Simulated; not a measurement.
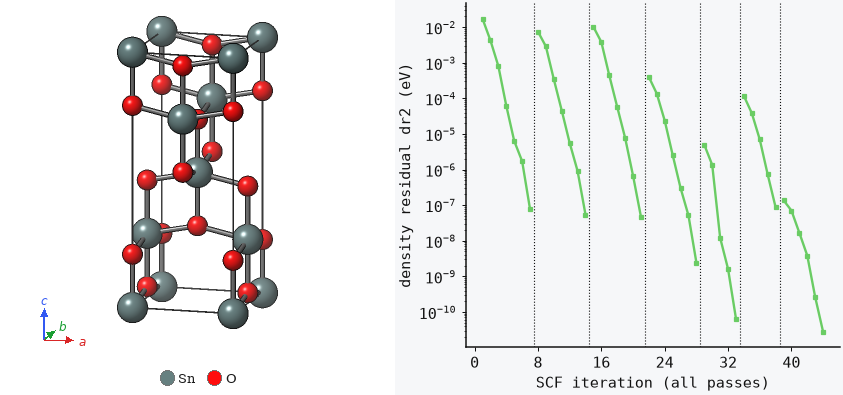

Beside the plot: the structure in its conventional cell.

The plot shows the SCF iterations of a calculation: density residual dr2. Each stretch between dotted lines is the SCF of one geometry step of a relaxation. The starting density is a sum of atomic densities corrected by a trained network. Passes 5 and 7 re-solve the same geometry on a plane-wave basis chosen afresh for the new cell.

SnO2 (6 atoms in the cell), run with an electronic-structure code.

```
crystal:
  lattice:
    - [-1.9587804189, 1.9587804189, 4.8785908527]
    - [1.9587804189, -1.9587804189, 4.8785908527]
    - [1.9587804189, 1.9587804189, -4.8785908527]
  atoms:
    - { symbol: Sn, position: [0.75, 0.25, 0.5] }
    - { symbol: Sn, position: [0.0, 0.0, 0.0] }
    - { symbol: O, position: [0.791439063, 0.791439063, 0.0] }
    - { symbol: O, position: [0.958560937, 0.458560937, 0.5] }
    - { symbol: O, position: [0.208560937, 0.208560937, 0.0] }
    - { symbol: O, position: [0.541439063, 0.041439063, 0.5] }
basis:
  ecutwfc: 420
kpoints:
  mp_grid: { grid: [10, 10, 10] }
hamiltonian:
  xc: pbe
scf:
  occupations: { method: fermi_dirac, width: 1.0 }
  max_iter: 80
output:
  forces: true
  eigenvalues: true
  stress: true
relax:
  adjacent_minimum: "off"
  f_tol: 0.01
  max_steps: 30
  cell: { stress_tol: 0.1, fix: [volume] }
```

Launched with:
```bash
dft run input.yaml --threads 1 --pin off --max-ram 2560MiB --backend cpu --events-out ev --progress --plain --runs-dir out
```

### Was self-consistency reached?

The run converged; it took 44 iterations in all. There are 7 passes, of 7, 7, 7, 7, 5, 5 and 6 iterations. In pass 1, the residual falls at every step. The relaxation met its thresholds.

### Is anything amiss with this input?

The input holds a fault (a smearing of electronvolts). The SCF closed all the same, which doesn't make the results meaningful for the real system.

Time and hardware: the run behind this (6 atoms in its input) needed 2.7 min on one thread of Arm Neoverse V1. The host was shared, and the program was a development build.
